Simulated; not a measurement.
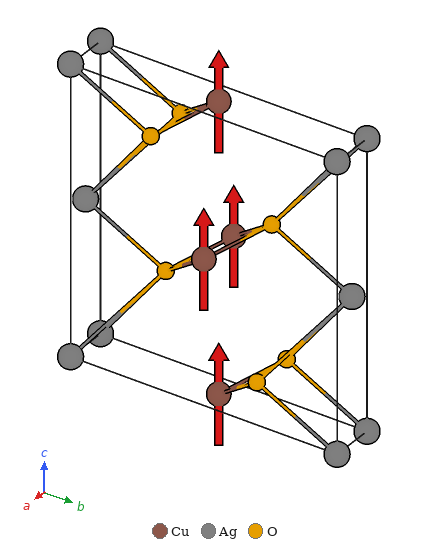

Crystal structure, ball-and-stick style, seen slightly off an axis. The outline marks the cell (the run's own, in a reduced setting). Arrows are the site magnetic moments above 0.25 μB (those induced on non-metal atoms are left out); longer means larger, and red and blue are up and down (without spin-orbit coupling the axis itself is arbitrary).

This is the lowest state found for CuAgO$_{2}$. Electronic-structure method: DFT, PAW plane waves, r2SCAN+U. Parameters: E_cut = 500 eV, k-points about 0.37 Å⁻¹ apart, Fermi-Dirac smearing of 0.02 eV, U_eff = 6.87 eV on Cu d, collinear spins.

**Read the magnetic state from the picture.**

Parallel main moments (within this cell). Site moments: 2 Cu +0.5 μB. The net spin moment of the whole cell is 0.0 μB, including what lies between the atoms and on sites without an arrow.

Provenance: a structure as deposited in the Crystallography Open Database, scaled to 101.7 % of the listed volume; not relaxed. It went into a calculation with the program.

At this level of theory the cell isn't at rest (forces up to 0.9 eV/Å), so its distances can differ from those at equilibrium, the more so the softer the solid, and its magnetic state may change on relaxation.

Timing: the run behind this (8 atoms in its input) took 1.7 min of wall time on one thread (processor not recorded). The program was a development build.
